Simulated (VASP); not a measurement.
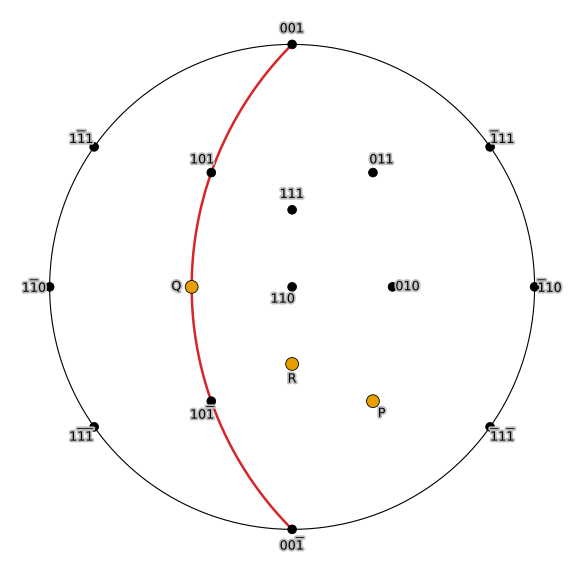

Crystal: BeSe, an entry of the Crystallography Open Database, as set up for an electronic-structure calculation. Stereographic projection of plane normals (upper hemisphere) centred on (1 1 0). The drawing is computed from the coordinates (standard cell, symmetry found to 0.002 Å).

a = 5.070 Å, b = 5.070 Å, c = 5.070 Å, α = 90.00°, β = 90.00°, γ = 90.00°.

> Index the poles marked P, Q, R.

P is (0 1 −1), 60.0° from the centre; Q is (1 0 0), 45.0° from the centre; R is (1 1 −1), 35.3° from the centre.

> Which zone does the coloured great circle trace?

The zone [0 1 0]: its poles satisfy k = 0.

> What is the angle between the normals of (0 1 1) and (1 1 1), and what are their d_hkl = 1/|g|?

35.3°; d = 3.585 Å and 2.927 Å.

The PBE single point behind this (2 atoms in its input) needed 23 s (wall time) on one MPI rank of Intel Xeon Platinum 8375C (Ice Lake). The command was `mpirun -np 1 vasp_std > vasp.out`. The host was shared, so the time is rough.
